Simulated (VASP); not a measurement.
System: SnO$_{2}$, space group I4_1/amd, 6 atoms in the primitive cell; a = 4.000 Å, c = 10.247 Å (tetragonal axes). Starting point: LDA, VASP PAW LDA potentials, release 64 (Sn_d_GW, O_GW), no spin polarisation, no spin-orbit coupling, 4×4×4 k mesh, 500 eV cutoff, Gaussian smearing of 0.01 eV (VASP 6.6.1). Many-body step: G0W0 with GW iterations 1, cutoff of the response function 150 eV, frequency points 50 and empty bands 342.

In LDA the smallest gap over these k points is 1.52 eV, with direct gaps of 1.91 eV at Γ, 4.41 eV at Z and 7.09 eV at P.

What does G0W0 give?

Answer. Over the k points that were corrected, the smallest gap goes from 1.52 eV in LDA (P to Γ) to 3.16 eV in G0W0 (P to Γ), a change of +1.64 eV (+107 %). Counted from the valence top, the lowest empty level moves by +1.64 eV at Γ, +2.02 eV at Z and +2.26 eV at P; over the 13 points that were corrected the shifts run from +1.64 to +2.26 eV: a spread of 0.62 eV on a mean of 1.99 eV, so one scissor shift doesn't describe this level. At X two empty levels change order: the one that is lowest in LDA moves by +2.31 eV. The top filled level also moves against the valence top, by +0.14 eV at N. The quasiparticle weight (renormalisation factor) lies between 0.73 and 0.81 for the top filled and first empty levels.

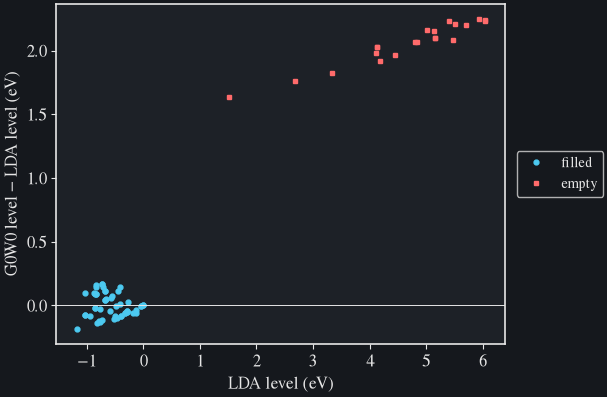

Change of each level from LDA to G0W0 against its LDA energy, both sets counted from their own valence top. Levels over 8 eV under the top or 5 eV above the conduction bottom aren't drawn.

```
k point  LDA direct gap (eV)  G0W0 direct gap (eV)
      Γ                 1.91                  3.62
      Z                 4.41                  6.49
      P                 7.09                  9.35
```

The k mesh is coarse (spacing up to 0.56 Å⁻¹), so the values aren't converged. Bands, screening cutoff and mesh are small and nothing is extrapolated, so the quasiparticle values aren't converged. The usual form of SnO2 is rutile.

Time and hardware: the VASP run behind this (6 atoms in its input) took 17 min of wall time on 4 MPI ranks of Intel Xeon Platinum 8559C (Emerald Rapids). The command was `mpirun -np 4 vasp_std > vasp.out`. The host was shared with other jobs, which can slow a run.
